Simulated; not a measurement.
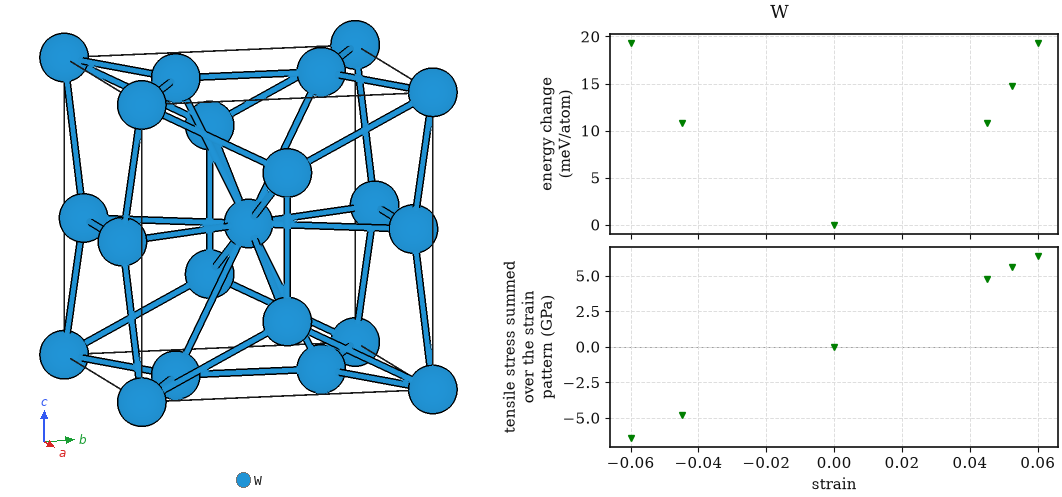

Plotted: energy change and tensile stress summed over the strain pattern against strain for W, space group Pm-3n (No. 223). The cell is drawn beside the plot.

The given structure:
```xyz
8
Lattice="5.0530 0.0000 0.0000 0.0000 5.0530 0.0000 0.0000 0.0000 5.0530" Properties=species:S:1:pos:R:3 pbc="T T T"
W     0.0000    0.0000    0.0000
W     2.5265    2.5265    2.5265
W     0.0000    2.5265    1.2633
W     0.0000    2.5265    3.7898
W     1.2633    0.0000    2.5265
W     3.7898    0.0000    2.5265
W     2.5265    3.7898    0.0000
W     2.5265    1.2633    0.0000
```

How it was computed, with an electronic-structure code: homogeneous strain of a crystal along one Voigt pattern with engineering shear, fractional coordinates fixed, by plane-wave density functional theory with PAW datasets, free energies less that of the undisturbed cell; scalar-relativistic. Level: r2SCAN, no spin polarisation.

wave cutoff 500 eV; k mesh 8×8×8; occupations Gaussian; smearing width 0.15 eV; k shift (0, 0, 0) (mesh steps); start relaxed; strain pattern (0, 0, 0, 1, 0, 0) (xx yy zz yz xz xy with engineering shear).

The points at strain −0.045, −0.015, 0.03 and 0.06 follow from computed ones by symmetry.

The points at strain −0.0300, −0.0150, 0.0150, 0.0225, 0.0300 and 0.0375 are left out of the plot. What values does the calculation give there?

```json
{"strain": "-0.0300", "energy change (meV/atom)": "4.83", "tensile stress summed over the strain pattern (GPa)": "-3.2"}
{"strain": "-0.0150", "energy change (meV/atom)": "1.21", "tensile stress summed over the strain pattern (GPa)": "-1.6"}
{"strain": "0.0150", "energy change (meV/atom)": "1.21", "tensile stress summed over the strain pattern (GPa)": "1.6"}
{"strain": "0.0225", "energy change (meV/atom)": "2.72", "tensile stress summed over the strain pattern (GPa)": "2.4"}
{"strain": "0.0300", "energy change (meV/atom)": "4.83", "tensile stress summed over the strain pattern (GPa)": "3.2"}
{"strain": "0.0375", "energy change (meV/atom)": "7.54", "tensile stress summed over the strain pattern (GPa)": "4.0"}
```

Cost: 8 of the runs behind this (r2SCAN single point; inputs of 8 atoms) needed 57 s to 2.1 min of wall time each (median 95 s), on 2 threads of Intel Xeon at 2.5 GHz (Skylake/Cascade Lake). Launch command: `dft run input.yaml --threads 2 --pin off --max-ram 5120MiB --backend cpu --events-out ev --progress --plain --runs-dir out`. The hosts were shared with other jobs. The program was a development build.
